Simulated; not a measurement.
Ti5Ge3

The calculation's input:

```
crystal:
  lattice:
    - [7.537, 0.0, 0.0]
    - [-3.7685, 6.5272334683, 0.0]
    - [0.0, 0.0, 5.223]
  atoms:
    - { symbol: Ti, position: [0.3333333333, 0.6666666667, 0.0] }
    - { symbol: Ti, position: [0.6666666667, 0.3333333333, 0.5] }
    - { symbol: Ti, position: [0.6666666667, 0.3333333333, 0.0] }
    - { symbol: Ti, position: [0.3333333333, 0.6666666667, 0.5] }
    - { symbol: Ti, position: [0.23, 0.0, 0.25] }
    - { symbol: Ti, position: [0.23, 0.23, 0.75] }
    - { symbol: Ti, position: [0.0, 0.23, 0.25] }
    - { symbol: Ti, position: [0.77, 0.0, 0.75] }
    - { symbol: Ti, position: [0.77, 0.77, 0.25] }
    - { symbol: Ti, position: [0.0, 0.77, 0.75] }
    - { symbol: Ge, position: [0.6, 0.0, 0.25] }
    - { symbol: Ge, position: [0.6, 0.6, 0.75] }
    - { symbol: Ge, position: [0.0, 0.6, 0.25] }
    - { symbol: Ge, position: [0.4, 0.0, 0.75] }
    - { symbol: Ge, position: [0.4, 0.4, 0.25] }
    - { symbol: Ge, position: [0.0, 0.4, 0.75] }
basis:
  ecutwfc: 420
kpoints:
  mp_grid: { grid: [6, 6, 8] }
hamiltonian:
  xc: pbe
scf:
  occupations: { method: gaussian, width: 0.1 }
output:
  forces: true
  stress: true
  eigenvalues: true
  populations: true
  write_density: true
  write_potential: true
  elf: true
  volumetric_format: npy
```

Command:

```sh
dft run input.yaml --threads 4 --pin off --max-ram 10240MiB --backend cpu --events-out ev --progress --plain --runs-dir out
```

Below, planes, directions and counts refer to the conventional cell (a = 7.54 Å, b = 7.54 Å, c = 5.22 Å, α = 90.00°, β = 90.00°, γ = 120.00°).

Space group P6₃/mcm; not relaxed (largest force 0.9 eV/Å); computed without spin polarisation.

Method: DFT PBE, scalar-relativistic, plane waves, PAW.

Predict the valence pseudo-density and electron localisation function between the atoms.

Ti–Ge (2.79 Å): ρ at the midpoint is about 0.22 e/Å³; the ELF is about 0.40 at the midpoint.
Ti–Ge (2.91 Å): ρ at the midpoint is about 0.21 e/Å³; the ELF is about 0.40 at the midpoint.
The ELF has a maximum of about 0.75 in the space between the atoms, 2.1 Å from six Ti atoms, on no atom or two-centre bond.

Metal or insulator at this level of theory?

It has no gap at the Fermi level in this calculation.

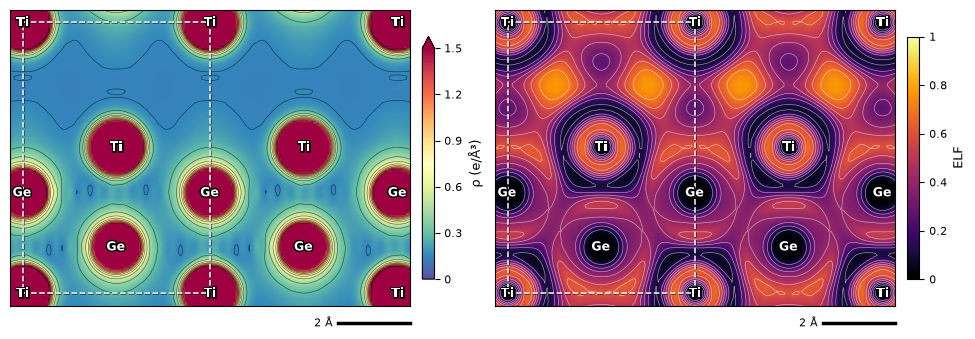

Computed valence pseudo-density and electron localisation function on the (11̄0) plane of the conventional cell, in this order. 

Cost: the PBE single point behind this (16 atoms in its input) needed 33 s of wall time on 4 threads of Intel Xeon at 2.7 GHz, with a peak memory of 1.5 GiB. The host was shared with other jobs. The program was a development build.
